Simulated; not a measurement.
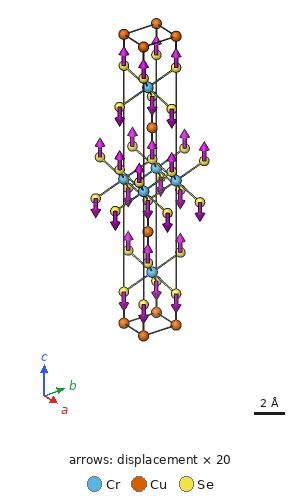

A relaxation of crystalline CrCuSe2 (a generated structure, set up in R-3m) (coarse preliminary run). The starting structure is drawn; purple arrows show the displacements (the part carried along by the change of the cell is left out), 20 times their true length.

The picture is a ball-and-stick view of the conventional cell (3 times the calculation's cell), seen slightly off an axis. Lengths and directions refer to the drawn axes.

Case: O → Se on all its sites, cell and atoms relaxed.

Method: DFT PBE, scalar-relativistic, plane waves, PAW. (plane-wave cutoff 420 eV; k-point mesh 6 × 6 × 6; occupations gaussian; smearing width 0.1 eV; collinear spin; cell and atoms relaxed; force threshold 0.05 eV/Å; at most 60 steps)

### Atoms of which element are displaced furthest, and by how much?

Selenium: up to 0.069 Å, against 0.000 Å for copper.

### What did the optimiser do to the structure, and how much energy did it gain?

The largest moves relative to the cell, 0.069 Å, are those of Se atoms. Cu and Cr stay in place. Cell: a = b 3.520 → 3.751 Å (+6.6 %), c 19.994 → 21.593 Å (+8.0 %). Volume +22.7 %. Among the contacts that change: Se–Se 3.091 → 3.425 Å, Cr–Se 2.342 → 2.540 Å, Cu–Se 2.168 → 2.272 Å. Bond angles that change, for instance: Se–Cr–Se 97.4° → 95.2°, Se–Cr–Se 82.6° → 84.8°, Cr–Se–Cr 97.4° → 95.2°. The space group stays R-3m (No. 166). Over 4 accepted moves (6 points after the start) the energy falls by 1.155 eV per cell of the calculation. The largest force component goes from 1.9 to 0.0042 eV/Å. The pressure goes from 24.41 to 0.06 GPa. The SCF was repeated twice at an unchanged geometry on a basis and grid sized afresh for the cell, which shifted the energy by 12.2 meV per cell of the calculation at most.

Cost: the PBE cell relaxation behind this (4 atoms in its input) took 91 s of wall time on one thread of Intel Xeon Platinum 8375C (Ice Lake), with a peak memory of 0.59 GiB. Launch command: `dft run input.yaml --threads 1 --pin off --max-ram 2560MiB --backend cpu --events-out ev --progress --plain --runs-dir out`. The host was shared, and the program was a development build.
